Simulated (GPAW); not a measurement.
System: CuO (space group Cc).

How it was computed, with GPAW 26.7.0: PAW DFT in plane waves, on a grid or in atomic orbitals, no spin polarisation; energies at scaled volumes of the given cell, shape and fractions fixed, counted from the fit's minimum, third-order Birch-Murnaghan fit. All runs: no spin polarisation.

- occupations: Fermi–Dirac
- smearing width: 0.05 eV
- wave cutoff: 800 eV

Settings that differ: PBEsol: k mesh 10×10×5, potentials PAW-data-sets-made-by gpaw-setup-for-the-functional; LDA: k mesh 6×6×4, potentials GPAW-PAW-data-sets-(gpaw-data-1.2.1).

What does the calculation give for the energy against volume, with one curve for each functional? The cases: PBEsol; LDA.

The fitted equilibrium volumes, smallest first, are LDA 9.777, PBEsol 10.196 Å³/atom. The fitted bulk moduli, smallest first, are PBEsol 182.5, LDA 204.7 GPa.

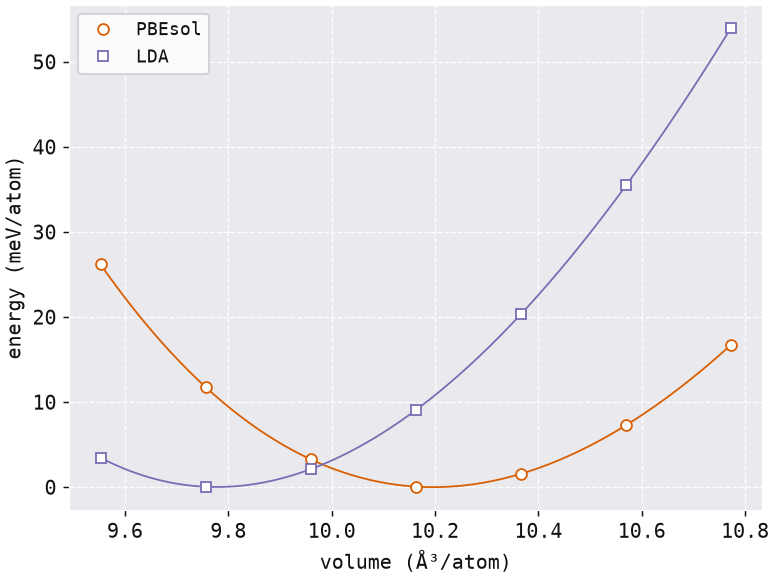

Caveats: the atomic fractions, and in a volume scan the shape, are frozen while scaling, which makes layered, chain and framework solids too stiff.

Wall times with 4 atoms in the input: LDA equation of state, 2.7 min; PBEsol equation of state, 9.6 min. They ran on 4 MPI ranks of Arm Neoverse V2. This isn't a like-for-like benchmark. The hosts were shared with other jobs.
